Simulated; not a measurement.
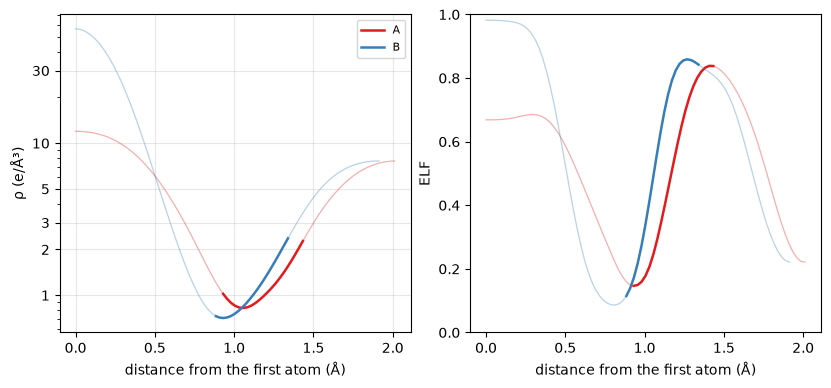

CoPtO2. Valence pseudo-density and electron localisation function along straight lines between neighbouring atoms. Thin, pale parts lie inside the atomic spheres.

Space group R-3m; a cell that goes back to a database of computed crystals (as listed there, or changed since), not necessarily the ambient phase; computed without spin polarisation.

The calculation used an electronic-structure code, DFT PBE, scalar-relativistic, plane waves, PAW.

Core electrons are frozen (PAW), and the valence fields are smoothed inside the atomic spheres.

Which curve belongs to which contact (Co–O and Pt–O)? The first atom named is at distance zero.

Answer. Curve A: Pt–O (2.01 Å): the density is about 0.85 e/Å³ at the midpoint; the ELF peaks at about 0.85 in the valence shell of O, 0.6 Å from its nucleus, and is about 0.20 at the midpoint. Curve B: Co–O (1.91 Å): the density is about 0.71 e/Å³ at the midpoint; the ELF peaks at about 0.85 in the valence shell of O, 0.6 Å from its nucleus, and is about 0.20 at the midpoint: no shared electron pair shows on this line.

Time and hardware: the PBE cell relaxation behind this (16 atoms in its input) took 9.1 min of wall time on 4 threads of AMD EPYC 7R43 (Zen 3). Command: `dft run input.yaml --threads 4 --pin off --max-ram 9216MiB --backend cpu --events-out ev --progress --plain --runs-dir out`. The host was shared, so the time is rough. The program was a development build.
